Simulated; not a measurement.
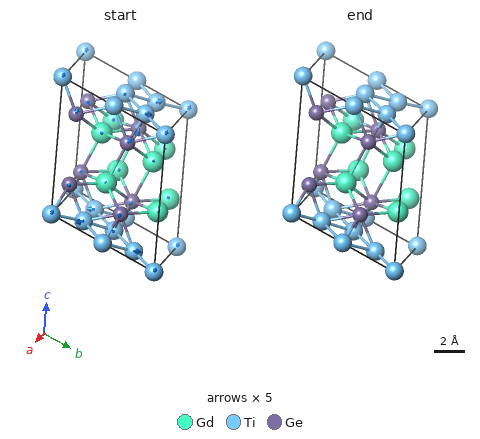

The structure of a defect cell of composition Gd8Ti7Ge8 before (left) and after (right) a relaxation, at one scale. The blue arrows give the displacements, 5 times their true length.

A ball-and-stick model of the cell of the calculation, seen slightly off an axis.

Atoms near the defect were shaken at random by about 0.05 Å in each direction, so part of the fall in energy undoes that.

These are results of DFT PBEsol, scalar-relativistic, plane waves, PAW, not measurements. (plane-wave cutoff 420 eV; k-point mesh 3 × 3 × 3; occupations gaussian; smearing width 0.05 eV; collinear spin; atoms relaxed in a fixed cell; force threshold 0.03 eV/Å; at most 40 steps)

What changed between the two?

Answer. The run was cut off at its time limit before it had confirmed the relaxation, so the last structure need not be the relaxed one. The energy falls by 0.275 eV per cell of the calculation in 2 geometry steps. The largest force component goes from 0.81 to 0.075 eV/Å. A Ti atom moves most: 0.14 Å along [−2 −3 −2]. By element the largest moves are Ti 0.14 Å, Ge 0.13 Å, Gd 0.05 Å. The lattice vectors keep their values. Near-neighbour distances that change, for instance: Gd–Ti 3.438 → 3.283 Å, Ge–Ti 2.519 → 2.671 Å, Gd–Ge 3.299 → 3.161 Å, Gd–Ti 3.274 → 3.407 Å. Among the angles between lasting bonds that change: Ge–Gd–Ge 109.3° → 105.4°, Ge–Gd–Ge 106.3° → 109.6°, Ge–Gd–Ge 147.8° → 144.9°. The run took 32 min on 8 threads of Arm Neoverse V2, on a shared host, peak memory 10 GiB.

Limits of the set-up: the periodic images lie only 8.0 Å apart, so the values are limited by the cell's size.
